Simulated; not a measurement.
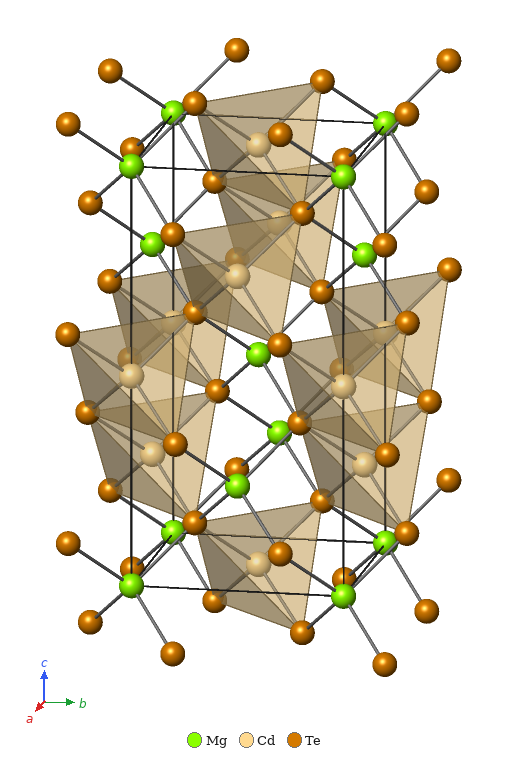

Shown here is a polyhedral view of the crystal, taken slightly off an axis. The parallelepiped is the conventional unit cell. Some atoms of the next cells are drawn as well.

MgCdTe2, chalcopyrite, space group I-42d (No. 122), a = 6.506 Å, b = 6.506 Å, c = 13.041 Å, α = 90.00°, β = 90.00°, γ = 90.00°. The structure comes from a structure listed in the Materials Project. Earlier steps of the study, as a rule a relaxation of our own, may have changed the cell and positions, so they can lie some per cent off the listed ones. It went into a calculation with the program.

This one geometry was computed with an electronic-structure code (DFT, plane waves, PAW) at five levels of theory: r2SCAN, PBE, PBE0, HSE06 and PBE with spin-orbit coupling. It was relaxed beforehand with r2SCAN.

Question: How does the band gap change with the level of theory?

Answer: PBE with spin-orbit coupling: a gap of 1.28 eV, direct; PBE: a gap of 1.54 eV, direct; r2SCAN: a gap of 2.10 eV, direct; HSE06: a gap of 2.38 eV, direct; PBE0: a gap of 3.00 eV, direct.

Question: Collect the results in a table.

Answer:
| level | cutoff (eV) | k-mesh of the run's cell | gap (eV) | pressure (GPa) |
| --- | --- | --- | --- | --- |
| r2SCAN | 500 | 6×6×6 | 2.10 | 0.0 |
| PBE | 420 | 6×6×6 | 1.54 | 0.9 |
| PBE0 | 420 | 4×4×4 | 3.00 | 0.0 |
| HSE06 | 420 | 4×4×4 | 2.38 | 0.0 |
| PBE with spin-orbit coupling | 420 | 6×6×6 | 1.28 | 0.9 |

Gaps are taken on the k-mesh, the band path or extra points of each run.

Cost: 5 timed runs behind this (inputs of 8 atoms) took 45 s to 9.5 min of wall time each (median 3.4 min), on 4 threads of AMD EPYC 7R43 (Zen 3). Among them: PBE band structure, 45 s; r2SCAN single point, 47 s; PBE0 single point, 8.5 min; HSE06 single point, 9.5 min. Each time covers all that its run computed. The hosts were shared with other jobs. The program was a development build.
